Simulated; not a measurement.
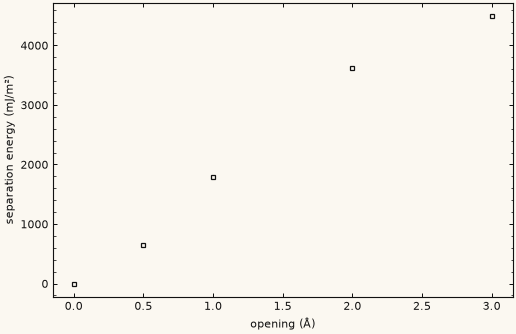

The plot gives the computed separation energy against opening for Ti, space group P6/mmm (No. 191).

Starting cell:
```yaml
crystal:
  lattice:
    - [2.28401, -3.95602, 0.00000]
    - [0.00000, 0.00000, -2.82456]
    - [13.70407, 7.91205, 0.00000]
  atoms:
    - { symbol: Ti, position: [0.00000, 0.00000, 0.87500] }
    - { symbol: Ti, position: [0.50000, 0.00000, 0.12500] }
    - { symbol: Ti, position: [0.00000, 0.00000, 0.37500] }
    - { symbol: Ti, position: [0.50000, 0.00000, 0.62500] }
    - { symbol: Ti, position: [0.50000, 0.50000, 0.95833] }
    - { symbol: Ti, position: [0.00000, 0.50000, 0.20833] }
    - { symbol: Ti, position: [0.50000, 0.50000, 0.45833] }
    - { symbol: Ti, position: [0.00000, 0.50000, 0.70833] }
    - { symbol: Ti, position: [0.00000, 0.50000, 0.04167] }
    - { symbol: Ti, position: [0.50000, 0.50000, 0.29167] }
    - { symbol: Ti, position: [0.00000, 0.50000, 0.54167] }
    - { symbol: Ti, position: [0.50000, 0.50000, 0.79167] }
```

How it was computed, with an electronic-structure code: rigid opening of a crystal across a plane by lengthening cell vector c along the normal, one cut a cell, unrelaxed, by plane-wave density functional theory with PAW datasets, free energies less that of the undisturbed cell; scalar-relativistic. Level: r2SCAN, no spin polarisation.

- wave cutoff: 500 eV
- k mesh: 10×16×3
- occupations: Gaussian
- smearing width: 0.15 eV
- k shift: (0, 0, 0) (mesh steps)
- start: relaxed
- height of the cut: 0 (fraction of cell vector c)

### Read off the course of the separation energy.

It rises from 0.0 mJ/m² at opening 0.0 Å to 4488.9 mJ/m² at 3.0 Å.

Run times: 5 of the runs behind this (r2SCAN single point; inputs of 12 atoms) needed 4.6 to 7.1 min of wall time each (median 5.4 min), on 2 threads of Intel Xeon at 2.5 GHz (Skylake/Cascade Lake). Launch command: `dft run input.yaml --threads 2 --pin off --max-ram 5120MiB --backend cpu --events-out ev --progress --plain --runs-dir out`. The hosts were shared with other jobs. The program was a development build.
